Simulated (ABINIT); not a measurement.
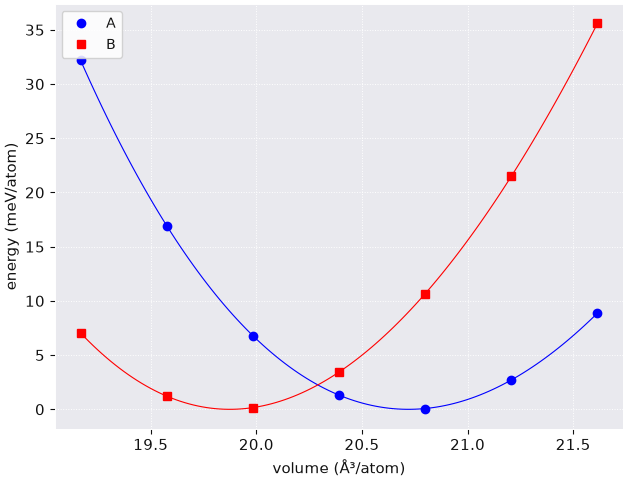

The figure compares two calculations of the energy against volume, each curve from its own zero. The first is for ScAs, space group Fm-3m (No. 225).

The cell holds 2 atoms.

Calculation (ABINIT 10.8.3): plane-wave DFT, no spin polarisation; energies at scaled volumes of the given cell, shape and fractions fixed, counted from the fit's minimum, third-order Birch-Murnaghan fit. Level: BLYP with D3.

- k mesh: 8×8×8
- occupations: Fermi–Dirac
- smearing width: 0.05 eV
- potentials: JTH PAW PBE v2.0
- wave cutoff: 408.2 eV
- program settings: ecut fine grid 816.342 eV

In the second, the level changes from BLYP with D3 to BP86 with D3.

Which of A and B is the second calculation, and what did the change do?

Answer. B. The equilibrium volume falls from 20.72 to 19.87 Å³/atom (−4.1 %) and the bulk modulus rises from 78.6 to 85.1 GPa (+8.3 %).

For both, limits of the calculation: pressures at fixed basis lie under the slope of the energies.

V0 and the bulk modulus come from third-order Birch–Murnaghan fits.

Wall-clock times with 2 atoms in the input: BP86+D3 equation of state, 1.7 min; BLYP+D3 equation of state, 1.9 min. They ran on one thread of Arm Neoverse V1. Launch command: `abinit run.abi > log 2>&1`. The times give a sense of scale, and aren't a controlled comparison. The hosts were shared with other jobs.
